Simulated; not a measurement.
# Calculations on Si₃₁Pd

### Relaxation

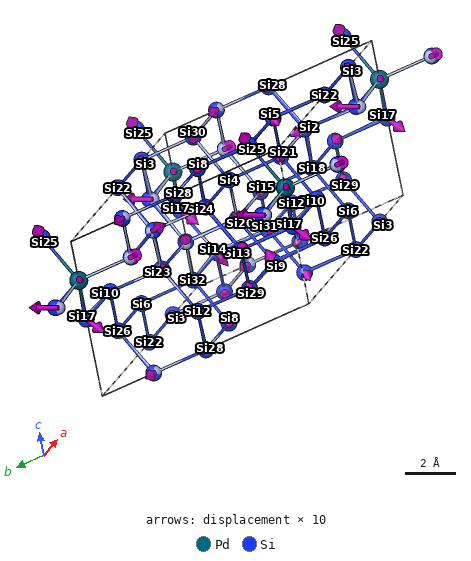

A relaxation of a defect cell of composition Si31Pd (cell charge +1). The starting structure is drawn faded, the final one solid; purple arrows show the displacements, 10 times their true length.

The picture is a ball-and-stick view of the cell of the calculation, seen from a free direction.

Case: Pd on a Si site (a), charge +1, atoms relaxed at the host's cell.

Method: DFT r2SCAN, scalar-relativistic, plane waves, PAW. Set-up: plane-wave cutoff 500 eV; k-point mesh 2 × 2 × 2; occupations gaussian; smearing width 0.01 eV; mesh shifted by (0.5, 0.5, 0.5); collinear spin; atoms relaxed in a fixed cell; force threshold 0.025 eV/Å; at most 45 steps.

What did the optimiser do to the structure, and how much energy did it gain?

Answer. The largest move is that of a Si atom, 0.14 Å roughly along [1 3 1]. Largest moves by element: Si 0.14 Å, Pd 0.03 Å. The lattice vectors keep their values. Among the contacts that change: Si–Si 2.301 → 2.352 Å, Si–Si 2.412 → 2.362 Å, Si–Si 2.323 → 2.352 Å, Pd–Si 2.365 → 2.390 Å. Bond angles that change, for instance: Si–Pd–Si 102.4° → 108.3°, Si–Pd–Si 115.0° → 110.1°, Pd–Si–Si 102.4° → 107.4°. Over 9 accepted moves (12 points after the start) the energy falls by 93.0 meV per cell of the calculation. Largest force component: 0.41 eV/Å at the start, 0.0029 eV/Å at the end. The line search rejected the trial steps at points 3, 5 of the run, counted from 0. 1 step only repeated the SCF at the same geometry. Cost: 14 min on 8 threads of AMD EPYC (Zen 3), on a shared host, peak memory 3.9 GiB.

Limits of the set-up: the cell is charged, on a uniform background, and energies carry no finite-size correction.

### Relaxation

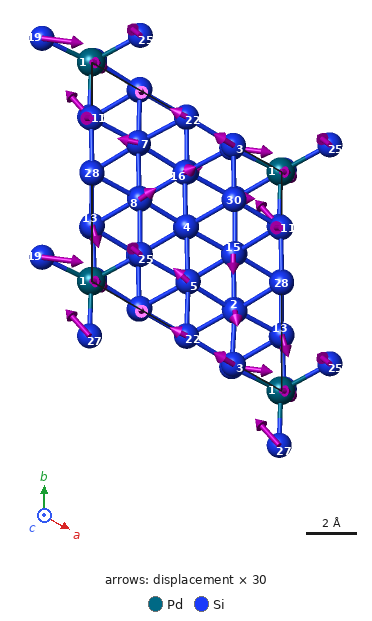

This is a relaxation of a defect cell of composition Si₃₁Pd (cell charge −1). The starting structure is drawn; purple arrows show the displacements, magnified 30 times.

A ball-and-stick model of the cell of the calculation, seen along the c axis.

Case: Pd on a Si site (a), charge -1, atoms relaxed at the host's cell.

Computed with DFT r2SCAN, scalar-relativistic, plane waves, PAW. Settings: plane-wave cutoff 500 eV; k-point mesh 2 × 2 × 2; occupations gaussian; smearing width 0.01 eV; mesh shifted by (0.5, 0.5, 0.5); collinear spin; atoms relaxed in a fixed cell; force threshold 0.025 eV/Å; at most 45 steps.

Atoms of which element are displaced furthest, and by how much?

Silicon: up to 0.059 Å, against 0.020 Å for palladium.

Describe the change and its energy.

A Si atom moves most: 0.059 Å along [3 1 2]. Largest moves by element: Si 0.059 Å, Pd 0.020 Å. The cell stays as it was. Near-neighbour distances that change, for instance: Pd–Si 2.401 → 2.341 Å, Pd–Si 2.381 → 2.344 Å, Si–Si 2.301 → 2.328 Å, Si–Si 2.412 → 2.396 Å. Among the angles between lasting bonds that change: Pd–Si–Si 109.9° → 113.1°, Pd–Si–Si 111.5° → 113.6°, Pd–Si–Si 110.5° → 112.5°. Over 2 accepted moves (3 points after the start) the energy falls by 70.6 meV per cell of the calculation. Largest force component: 0.46 eV/Å at the start, 0.018 eV/Å at the end. 1 step only repeated the SCF at the same geometry. The program noted that the starting moments weren't kept. Cost: 4.5 min on 8 threads of AMD EPYC (Zen 3) (shared host), peak memory 3.9 GiB.

Limits of the set-up: the cell is charged, on a uniform background, and energies carry no finite-size correction.

### Defect

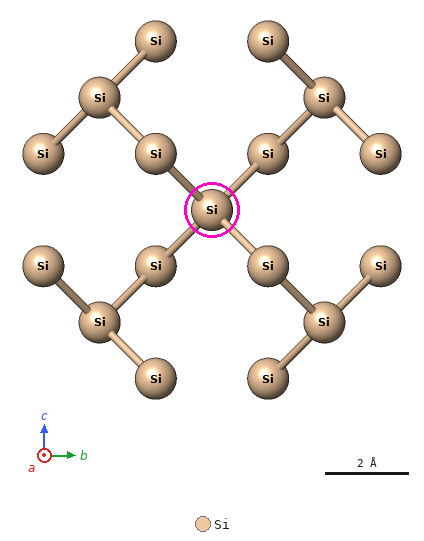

Perfect Si. Style: ball-and-stick. Shown: the atoms within 4.6 Å of one point, in a slice 4.2 Å thick across the line of sight, along the a axis.

Theory: DFT r2SCAN, scalar-relativistic, plane waves, PAW. (plane-wave cutoff 500 eV; k-point mesh 2 × 2 × 2; occupations gaussian; smearing width 0.01 eV; mesh shifted by (0.5, 0.5, 0.5); no spin polarisation) The cell is small and the k-mesh coarse, so the numbers are rough. The axes drawn are those of the host's conventional cell.

A silicon atom is replaced by palladium at the ringed place, in charge state 0. The supercell has 32 sites, and the atoms are relaxed at the host's cell.

> Predict the relaxed surroundings of the defect.

In the host the Si atom has 4 Si at 2.36 Å; the Pd atom ends with 4 Si at 2.36 Å. Of the host's atoms, a silicon atom moves furthest from its site, by 0.13 Å.

The relaxed defect, seen from the same direction:

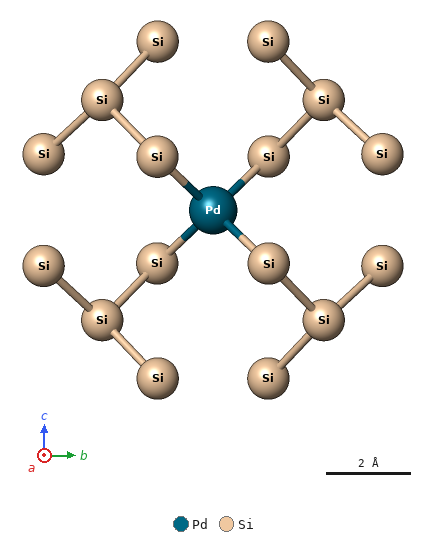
